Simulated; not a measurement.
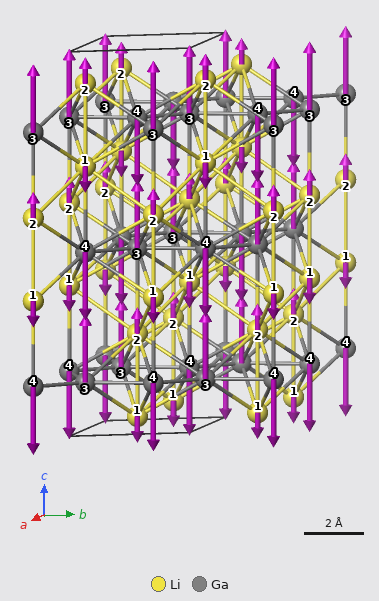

A relaxation of solid LiGa (set up in R-3m). The starting structure is drawn; purple arrows show the displacements (the part carried along by the change of the cell is left out), magnified 5 times.

A ball-and-stick model of the conventional cell (3 times the calculation's cell), repeated 2 × 2 × 1 with one cell outlined, seen slightly off an axis. Lengths and directions refer to the drawn axes.

Case: 1 of 3 Li taken out, relaxed.

Level of theory: DFT r2SCAN, scalar-relativistic, plane waves, PAW. Set-up: plane-wave cutoff 500 eV; k-point mesh 12 × 12 × 12; occupations gaussian; smearing width 0.1 eV; no spin polarisation; cell and atoms relaxed; force threshold 0.025 eV/Å; at most 70 steps.

Question: Atoms of which element are displaced furthest, and by how much?

Answer: Gallium: up to 0.47 Å, against 0.18 Å for lithium.

Question: What did the optimiser do to the structure, and how much energy did it gain?

Answer: The largest moves relative to the cell, 0.47 Å, are those of Ga3 and Ga4. Ga3 goes along +c. Largest moves by element: Ga 0.47 Å, Li 0.18 Å. Cell: a = b 4.243 → 4.363 Å (+2.8 %), c 13.350 → 10.689 Å (−19.9 %). Volume −15.4 %. Near-neighbour distances that change, for instance: Ga3–Ga4 4.521 → 2.672 Å, Li1–Ga4 2.974 → 2.672 Å, Li1–Ga3 2.824 → 3.086 Å, Li1–Li2 2.910 → 2.672 Å. New near contacts form: Ga3–Ga4 (4.52 → 2.67 Å). The space group (tolerance 0.01 Å) goes from R-3m (No. 166) to Fd-3m (No. 227). The energy falls by 48.0 meV per atom in 9 accepted moves (10 points after the start). The largest force component goes from 0.066 to 0.0032 eV/Å. Pressure: 0.21 GPa at the start and −0.01 GPa at the end. At 1 point the geometry stayed and the basis and grid were re-selected for the new cell (energy shift of 0.2 meV per atom at most each time).

Time and hardware: the r2SCAN cell relaxation behind this (4 atoms in its input) needed 4.1 min on 2 threads of Arm Neoverse V1, with a peak memory of 0.86 GiB. Launch command: `dft run input.yaml --threads 2 --pin off --max-ram 5120MiB --backend cpu --events-out ev --progress --plain --runs-dir out`. The host was shared with other jobs. The program was a development build.
